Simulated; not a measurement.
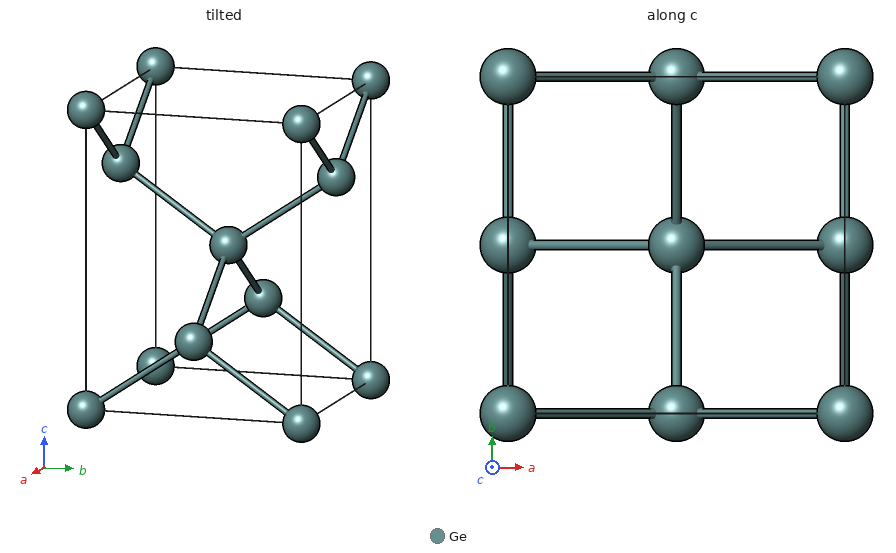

A ball-and-stick rendering, viewed slightly off an axis and along the c axis. The edges of the conventional unit cell are marked.

Connected in the drawing: Ge–Ge up to 2.79 Å (cut-off distances).

> Give the number of atoms in the outlined cell.

4 (germanium), counting shared atoms by their share.

> Identify the Bravais lattice.

Body-centred tetragonal.

> What space-group symmetry does the structure have?

I4_1/amd (No. 141), with Ge on 4a.

> What does the coordination shell of Ge look like?

Each Ge has four Ge in a tetrahedral arrangement.

> Describe the connectivity.

The bonds build a three-dimensional framework.

Provenance: a measured structure from the Crystallography Open Database. The cell was then strained or its atoms displaced on purpose. It went into a calculation with the program.

Cost: the PBEsol single point behind this (2 atoms in its input) needed 16 s of wall time on 2 threads of Arm Neoverse V2, with a peak memory of 0.57 GiB. The host was shared with other jobs. The program was a development build.
